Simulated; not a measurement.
BaSn2 (P-3m1, No. 164): coordinates from a relaxation with DFT PBEsol, scalar-relativistic, plane waves, PAW.

```
Ba Sn
1.0
     4.68229    0.00000    0.00000
    -2.34114    4.05498    0.00000
     0.00000    0.00000    5.42115
Ba Sn
1 2
Direct
  0.00000 0.00000 0.50000
  0.66667 0.33333 0.89570
  0.33333 0.66667 0.10430
```

> What will a Z-contrast image along [210] show? The image is simulated as a sum over atoms of Z^1.7, blurred by a 0.57 Å probe (no channelling).

The columns repeat on a rectangular net of 2.34 × 5.42 Å (plane group p2mm). The brightest columns hold 1 Ba per repeat; in falling brightness follow 1 Sn (about 80 %). Brightness is counted from the darkest point of the image. The shortest distance between visible columns is 1.13 Å in projection (between Sn columns). Along the beam the structure repeats every 8.11 Å (by the cell; the image doesn't show it).

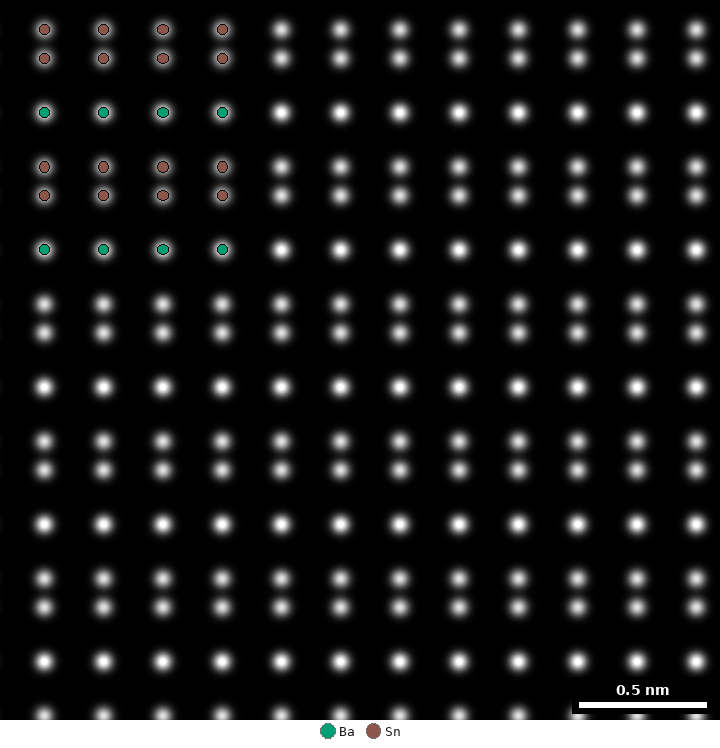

The simulated image, with the columns of the model marked in one corner.

Run time: the PBEsol cell relaxation behind this (3 atoms in its input) took 15 s of wall time on 4 threads (processor not recorded). Launch command: `dft run input.yaml --threads 4 --pin off --max-ram 4096MiB --backend cpu --events-out ev --progress --plain --runs-dir out`. The program was a development build.
